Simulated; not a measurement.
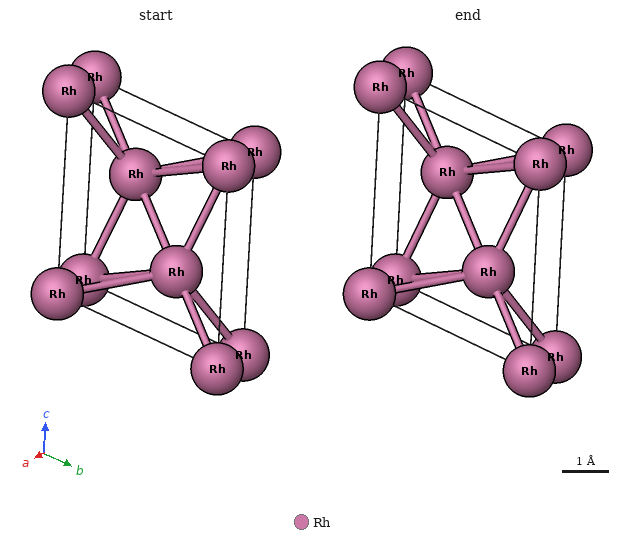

The structure of solid Rh (set up in C2/m) before (left) and after (right) a relaxation, at one scale.

Style: ball-and-stick. Shown: the reduced cell, slightly off an axis. Lengths and directions refer to the drawn axes.

Case: film's bulk on the substrate's plane, third vector and atoms relaxed.

Computed with DFT PBE, scalar-relativistic, plane waves, PAW.

The input:
```yaml
crystal:
  lattice:
    - [6.8307328054, 0.0, 0.0]
    - [0.0, 8.3946365977, 0.0]
    - [2.2769109351, 1.3991060996, 0.7532424746]
  atoms:
    - { symbol: Rh, position: [0.0, 0.6666666667, 0.0] }
    - { symbol: Rh, position: [0.0, 0.3333333333, 0.0] }
    - { symbol: Rh, position: [0.0, 0.0, 0.0] }
basis:
  ecutwfc: 420
kpoints:
  mp_grid: { grid: [5, 4, 44] }
hamiltonian:
  xc: pbe
scf:
  occupations: { method: gaussian, width: 0.1 }
output:
  forces: true
  stress: true
  eigenvalues: true
relax:
  adjacent_minimum: "off"
  f_tol: 0.01
  max_steps: 50
  cell: { fix: [a, b, gamma], stress_tol: 0.1 }
```

Run as
```bash
dft run input.yaml --threads 8 --pin off --max-ram 20480MiB --backend cpu --events-out ev --progress --plain --runs-dir out
```

> Describe what moved and what it gained.

The energy falls by 8.9 meV per atom in 3 accepted moves (4 points after the start). All forces vanish by symmetry, so only the cell relaxes. The pressure goes from −4.65 to −9.38 GPa. The SCF was repeated once at an unchanged geometry on a basis and grid sized afresh for the cell, which shifted the energy by 0.2 meV per atom at most. No atom moves by more than 0.005 Å relative to the cell. The volume changes by +1.9 %, with a 2.777 → 2.773 Å (−0.1 %), b 3.909 → 3.932 Å (+0.6 %), c 4.519 → 4.605 Å (+1.9 %), α 112.7° → 113.4°, β 105.7° → 105.5°, γ 90.7° → 90.6°. Near-neighbour distances that change, for instance: Rh1–Rh2 2.658 → 2.694 Å, Rh1–Rh2 (another image) 2.730 → 2.762 Å. The space group, which depends on the tolerance, stays C2/m (No. 12).

Run time: a run of the PBE cell relaxation behind this (3 atoms in its input) took 27 s of wall time on 8 threads of Arm Neoverse V2, with a peak memory of 0.75 GiB. The host was shared, and the program was a development build.
